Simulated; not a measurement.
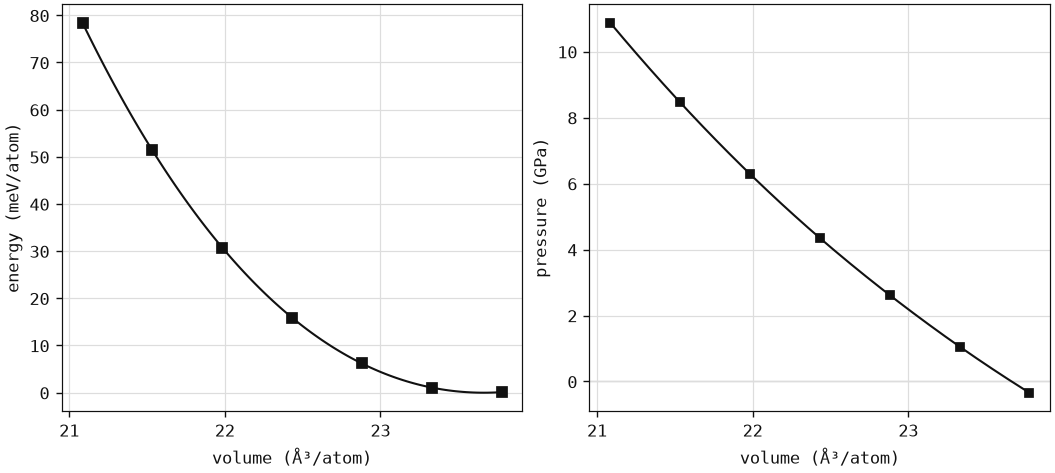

The figure shows the energy and pressure against volume for SnS₂, space group P-3m1 (No. 164).

Cell as given: a = 3.639 Å, b = 3.639 Å, c = 5.868 Å, α = 90.00°, β = 90.00°, γ = 120.00°; 3 atoms.

Method: plane-wave DFT, no spin polarisation; energies at scaled volumes of the given cell, shape and fractions fixed, counted from the fit's minimum, third-order Birch-Murnaghan fit. Level: PBE.

- k mesh: 8×8×5
- occupations: Fermi–Dirac
- smearing width: 0.05 eV
- potentials: PseudoDojo stringent
- wave cutoff: 1388 eV
- density cutoff: 5551 eV

Tabulate the plotted points.

```tsv
volume (Å³/atom)	energy (meV/atom)	pressure (GPa)
21.09	78.35	10.87
21.53	51.36	8.46
21.98	30.76	6.29
22.43	15.91	4.35
22.88	6.20	2.62
23.33	1.09	1.06
23.78	0.12	-0.34
```

Limits of the calculation: the atomic fractions, and in a volume scan the shape, are frozen while scaling, which makes layered, chain and framework solids too stiff.

Run time: the PBE equation of state behind this (3 atoms in its input) needed 52 s of wall time on 2 threads of Arm Neoverse V1. The host was shared, so the time is rough. The program was a development build.
